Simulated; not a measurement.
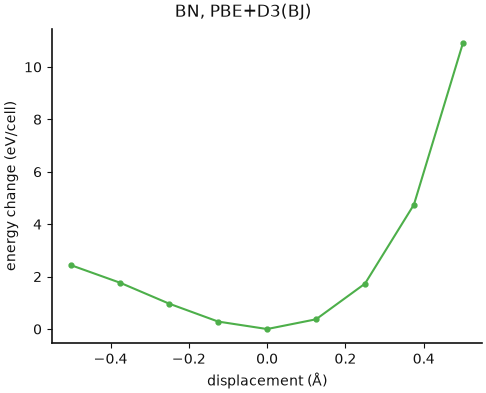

Plotted: energy change against displacement for BN, space group R3m (No. 160).

Starting cell:
```yaml
crystal:
  lattice:
    - [1.25112, 0.72234, 3.37293]
    - [-1.25112, 0.72234, 3.37293]
    - [0.00000, -1.44467, 3.37293]
  atoms:
    - { symbol: B, position: [0.99967, 0.99967, 0.99967] }
    - { symbol: N, position: [0.33276, 0.33276, 0.33276] }
```

Calculation: all atoms of one element of a crystal moved along a line, all else fixed, by plane-wave density functional theory with PAW datasets, free energies less that of the undisturbed cell; scalar-relativistic. Level: PBE with D3(BJ), no spin polarisation.

- wave cutoff: 420 eV
- k mesh: 12×12×12
- occupations: Gaussian
- smearing width: 0.05 eV
- k shift: (0, 0, 0) (mesh steps)
- start: as given
- moved element: B
- direction: (−0.866, −0.5, −0.0017) (Cartesian unit vector)

> Is the starting structure at a minimum along this coordinate?

Yes: the energy rises on both sides of the starting structure, which is therefore a minimum along this path.

> What does the calculation give for the harmonic force constant k (E = k x²/2 near the start)?

41.8 eV/Å².

Keep in mind: atoms far too close at some points of the scan; reference crystal is not relaxed.

Time and hardware: 9 of the runs behind this (PBE+D3(BJ) single point; inputs of 2 atoms) took 2.6 to 6.9 s of wall time each (median 6.4 s), on one thread (processor not recorded). Launch command: `dft run input.yaml --threads 1 --pin off --max-ram 1228MiB --backend cpu --events-out ev --progress --plain --runs-dir out`. The program was a development build.
